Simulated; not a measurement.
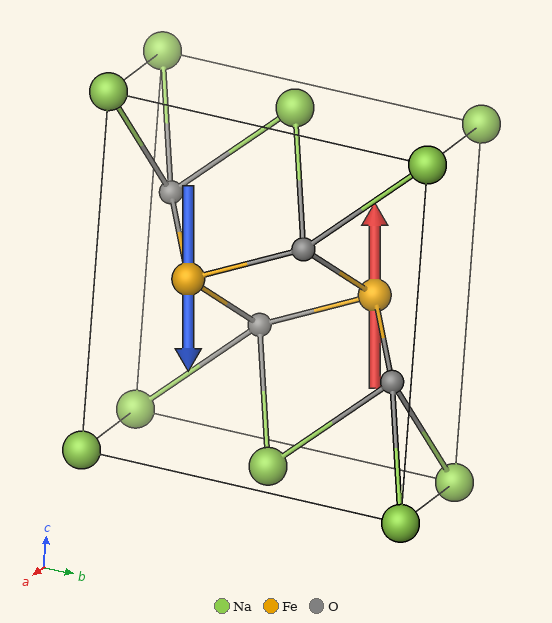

The structure above is drawn in ball-and-stick style and viewed slightly off an axis. The cell (the run's own, in a reduced setting) is drawn as a box. Arrows are the site magnetic moments above 0.25 μB (those induced on non-metal atoms are left out); longer means larger, and red and blue are up and down (without spin-orbit coupling the axis itself is arbitrary).

This is the lowest state found for NaFeO2. All computed values are from the program, DFT, PAW plane waves, r2SCAN. Settings: plane-wave cutoff 500 eV, k-points about 0.35 Å⁻¹ apart, Fermi-Dirac smearing of 0.011 eV, collinear spins.

### Name the magnetic order and give the moments.

Antiferromagnetic (within this cell). Site moments: 1 Fe +3.8 μB and 1 Fe −3.8 μB. The net spin moment of the whole cell is 0.0 μB.

Provenance: a structure as deposited in the Crystallography Open Database, scaled to 101.3 % of the listed volume; not relaxed. It was run through an electronic-structure code as a DFT input.

At this level of theory the cell isn't at rest (compressed, at 13 GPa), so its distances can differ from those at equilibrium, the more so the softer the solid, and its magnetic state may change on relaxation.

Cost: the run behind this (8 atoms in its input) needed 8 min (wall time) on one thread (processor not recorded). The program was a development build.
